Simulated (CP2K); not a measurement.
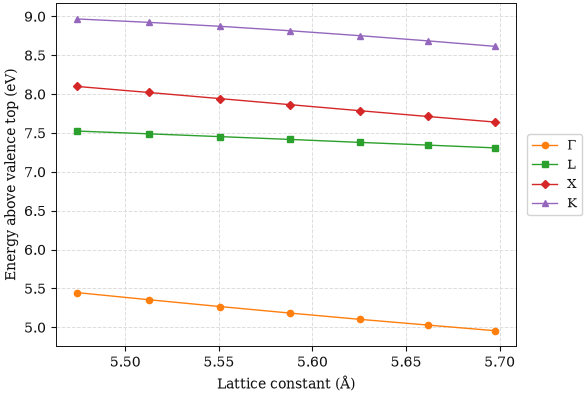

Lowest conduction level at each named k point, counted from the valence-band top at Γ.

System: rocksalt NaCl, space group Fm-3m, 2 atoms in the primitive cell. The cell is scaled uniformly. Computed with CP2K 2026.2: PBE, POTENTIAL_UZH Cl GTH-PBE-q7, Na GTH-PBE-q9; TZVP-MOLOPT-PBE-GTH basis, no spin polarisation, no spin-orbit coupling, 8×8×8 k mesh.

How does each level move from a = 5.474 Å to a = 5.698 Å?

Answer. Γ falls by 0.49 eV, L falls by 0.21 eV, X falls by 0.46 eV and K falls by 0.36 eV.

Which of these conduction levels is lowest, and does that change?

Answer. The lowest is the one at Γ, over the whole range, so among these points the gap stays direct.

What are the deformation potentials dE/d ln V?

Answer. Straight lines against ln V have slopes of −4.1 eV at Γ, −1.8 eV at L, −3.8 eV at X and −2.9 eV at K.

The values:
| cell | Γ (eV) | L (eV) | X (eV) | K (eV) |
| --- | --- | --- | --- | --- |
| a = 5.474 Å | 5.45 | 7.52 | 8.10 | 8.97 |
| a = 5.513 Å | 5.36 | 7.49 | 8.02 | 8.92 |
| a = 5.551 Å | 5.27 | 7.45 | 7.94 | 8.87 |
| a = 5.588 Å | 5.18 | 7.42 | 7.86 | 8.81 |
| a = 5.625 Å | 5.10 | 7.38 | 7.79 | 8.75 |
| a = 5.662 Å | 5.03 | 7.34 | 7.71 | 8.68 |
| a = 5.698 Å | 4.96 | 7.31 | 7.64 | 8.61 |

The basis of atomic orbitals isn't converged, which shifts gaps and empty levels. LDA, GGA and most meta-GGA functionals understate gaps. The cell is a database's computed one.

Wall time of the runs with 2 atoms in the input: PBE single point (6 runs), 34 to 41 s each; PBE band structure, 39 s. They ran on one thread of Arm Neoverse V1. Launch command of the longest: `OMP_NUM_THREADS=1 cp2k.psmp -i nacl_eos.inp -o nacl_eos.out`. Each time covers all that its run computed. The hosts were shared with other jobs, which can slow a run.
